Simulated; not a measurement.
# Calculations on InP₃

**1. Relaxation**

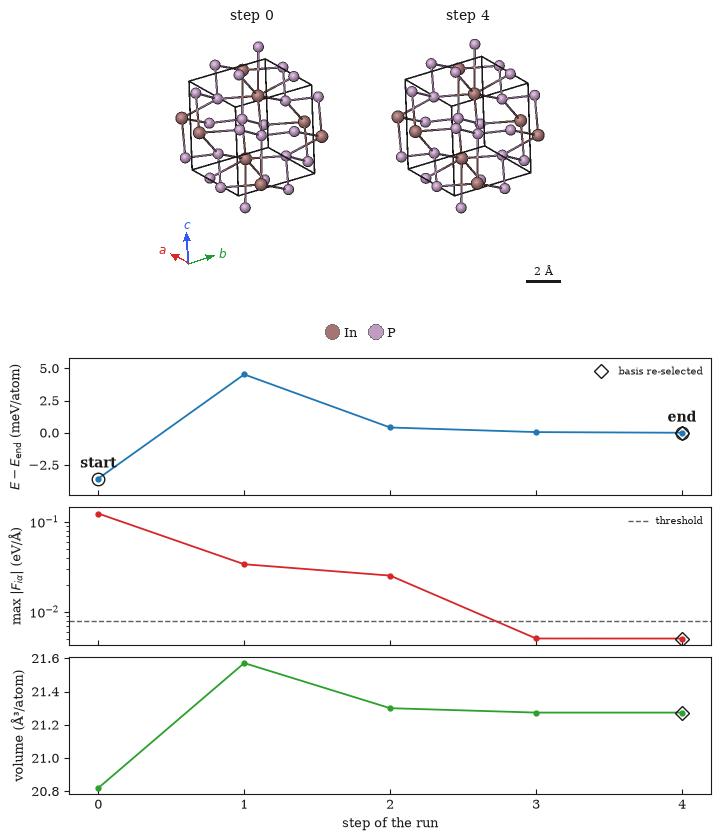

First and last geometry of a relaxation of crystalline InP3 (set up in R-3m), with the history of the run. Style: ball-and-stick. Shown: the cell of the calculation, from a free direction.

Case: relaxed at -2 GPa.

All numbers below come from DFT r2SCAN, scalar-relativistic, plane waves, PAW.

The input:
```yaml
crystal:
  lattice:
    - [3.7655335394, 2.1740318026, 3.3908952905]
    - [-3.7655335394, 2.1740318026, 3.3908952905]
    - [0.0, -4.3480636053, 3.3908952905]
  atoms:
    - { symbol: In, position: [0.2702520051, 0.2702520051, 0.2702520051] }
    - { symbol: In, position: [0.7297479949, 0.7297479949, 0.7297479949] }
    - { symbol: P, position: [0.7982893833, 0.2446976833, 0.7982893833] }
    - { symbol: P, position: [0.7982893833, 0.7982893833, 0.2446976833] }
    - { symbol: P, position: [0.2446976833, 0.7982893833, 0.7982893833] }
    - { symbol: P, position: [0.2017106167, 0.7553023167, 0.2017106167] }
    - { symbol: P, position: [0.7553023167, 0.2017106167, 0.2017106167] }
    - { symbol: P, position: [0.2017106167, 0.2017106167, 0.7553023167] }
basis:
  ecutwfc: 500
kpoints:
  mp_grid: { grid: [6, 6, 6] }
hamiltonian:
  xc: r2scan
scf:
  occupations: { method: gaussian, width: 0.1 }
output:
  forces: true
  stress: true
  eigenvalues: true
  write_density: true
  write_potential: true
  elf: true
  volumetric_format: npy
relax:
  adjacent_minimum: "off"
  f_tol: 0.008
  max_steps: 50
  cell: { stress_tol: 0.08, p_target: -2.0 }
```

Run as
```bash
dft run input.yaml --threads 2 --pin off --max-ram 5120MiB --backend cpu --events-out ev --progress --plain --runs-dir out
```

What do the curves and the structures tell?

Answer. It converged. Over 3 accepted moves (4 points after the start) the energy rises by 3.6 meV per atom. With the target pressure of -2 GPa, the enthalpy E + pV changes by −2.1 meV per atom. Largest force component: 0.12 eV/Å at the start, 0.0051 eV/Å at the end. The pressure goes from −1.53 to −2.01 GPa. At 1 point the geometry stayed and the basis and grid were re-selected for the new cell (energy shift of 0.1 meV per atom at most each time). The largest moves relative to the cell, 0.021 Å, are those of P3, P4, P5, P6, P7 and P8. P7 goes along [−2 −3 −3]. Largest moves by element: P 0.021 Å, In 0.016 Å. The volume changes by +2.2 %, with a = b = c 5.514 → 5.558 Å (+0.8 %), α 86.1° → 85.5°, β 86.1° → 85.5°, γ 86.1° → 85.5°. Near-neighbour distances that change, for instance: In1–P6 2.942 → 2.976 Å, In1–P6 (another image) 2.681 → 2.695 Å, P3–P7 2.220 → 2.210 Å. The space group stays R-3m (No. 166).

| step | E − E(0), meV/atom | largest force component, eV/Å | pressure, GPa | volume, Å³/atom | note |
| --- | --- | --- | --- | --- | --- |
| 0 | 0.00 | 0.1235 | -1.53 | 20.819 |  |
| 1 | 8.09 | 0.0338 | -2.76 | 21.571 |  |
| 2 | 3.97 | 0.0253 | -2.06 | 21.300 |  |
| 3 | 3.61 | 0.0051 | -2.01 | 21.273 |  |
| 4 | 3.56 | 0.0051 | -2.01 | 21.273 | same geometry, new basis |

**2. Relaxation**

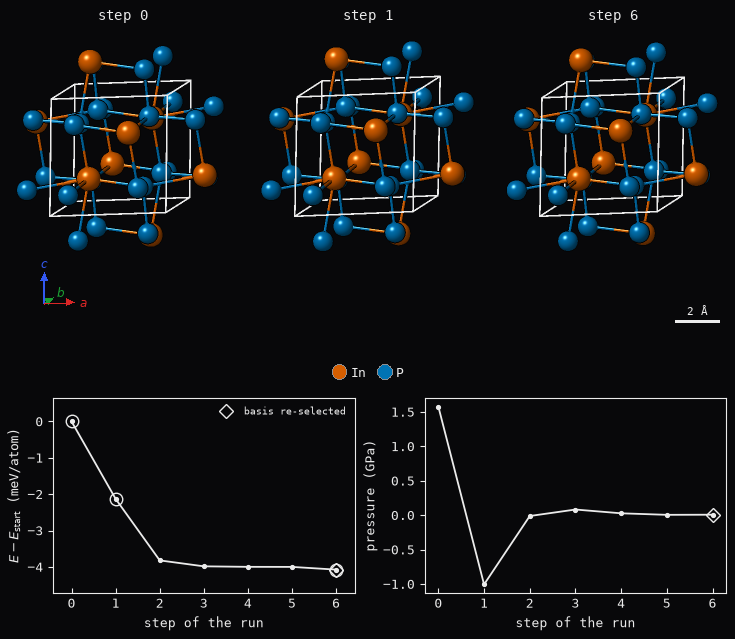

Frames of a relaxation of crystalline InP3 (set up in R-3m), marked on the history of the run. The picture is a ball-and-stick view of the cell of the calculation, seen slightly off an axis.

Method: DFT r2SCAN, scalar-relativistic, plane waves, PAW. Set-up: plane-wave cutoff 500 eV; k-point mesh 6 × 6 × 6; occupations gaussian; smearing width 0.01 eV; no spin polarisation; cell and atoms relaxed; force threshold 0.005 eV/Å; at most 80 steps.

Q: What happens along the run?

A: After 5 accepted moves (6 points after the start) the energy has fallen by 4.1 meV per atom. The largest force component goes from 0.066 to 0.0019 eV/Å. The pressure goes from 1.58 to 0.01 GPa. The SCF was repeated once at an unchanged geometry on a basis and grid sized afresh for the cell, which shifted the energy by 0.1 meV per atom at most. The largest moves relative to the cell, 0.056 Å, are those of In atoms. By element the largest moves are In 0.056 Å, P 0.024 Å. Cell: a = b = c 5.418 → 5.480 Å (+1.1 %), α 86.9° → 86.1°, β 86.9° → 86.1°, γ 86.9° → 86.1°. Volume +3.2 %. Near-neighbour distances that change, for instance: In–P 2.636 → 2.667 Å, In–P 2.898 → 2.920 Å. The space group stays R-3m (No. 166). Energy changes below include the shifts from bases selected anew. From step 0 to 1: In atoms move most (0.04 Å), volume +5.2 %, energy −2.1 meV per atom. From step 1 to 6: volume −1.8 %, energy −1.9 meV per atom.

```
step  E − E(0), meV/atom  largest force component, eV/Å  pressure, GPa  volume, Å³/atom                      note
   0                0.00                         0.0661           1.58           19.792                          
   1               -2.13                         0.0755          -1.01           20.816                          
   2               -3.82                         0.0382          -0.01           20.465                          
   3               -3.98                         0.0182           0.08           20.407                          
   4               -4.00                         0.0071           0.03           20.426                          
   5               -4.00                         0.0020           0.01           20.432                          
   6               -4.07                         0.0019           0.01           20.432  same geometry, new basis
```

**3. Series**

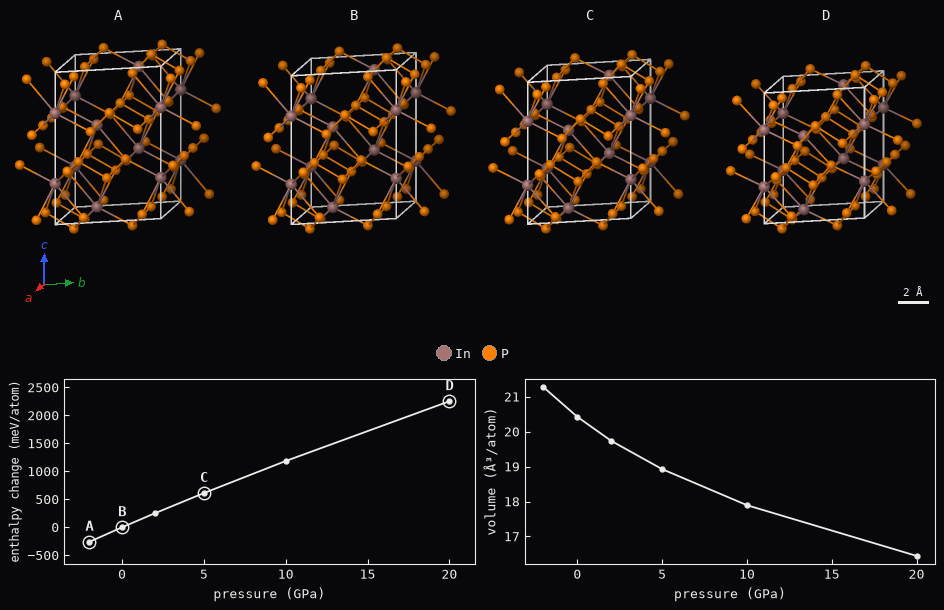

Members of a series of calculations on solid InP$_{3}$ (set up in R-3m), marked on the first curve. The picture is a ball-and-stick view of the conventional cell (3 times the calculation's cell), seen slightly off an axis. Lengths and directions refer to the drawn axes.

Method: DFT r2SCAN, scalar-relativistic, plane waves, PAW. (plane-wave cutoff 500 eV; k-point mesh 6 × 6 × 6; occupations gaussian; smearing width 0.1 eV; no spin polarisation)

How does the crystal respond to pressure?

Answer. The structure is relaxed at several pressures. A (pressure −2.0 GPa): enthalpy change −260 meV/atom, volume 21.27 Å³ per atom. B (pressure 0.0 GPa): enthalpy change 0.0 meV/atom, volume 20.42 Å³ per atom. C (pressure 5.0 GPa): enthalpy change 612 meV/atom, volume 18.93 Å³ per atom. D (pressure 20.0 GPa): enthalpy change 2254 meV/atom, volume 16.44 Å³ per atom. The rest compares A with D. The drawn cell changes as follows: a = b 7.544 → 7.161 Å (−5.1 %), c 10.359 → 8.885 Å (−14.2 %); the volume changes by −22.7 %. Among the bonded contacts that change: In–P 2.976 → 2.685 Å, In–P 2.695 → 2.498 Å, P–P 2.210 → 2.170 Å.

Run times: 7 of the runs behind this (inputs of 8 atoms) took 67 to 97 s of wall time each (median 73 s), on 2 threads of Arm Neoverse V1. The hosts were shared with other jobs. The program was a development build.
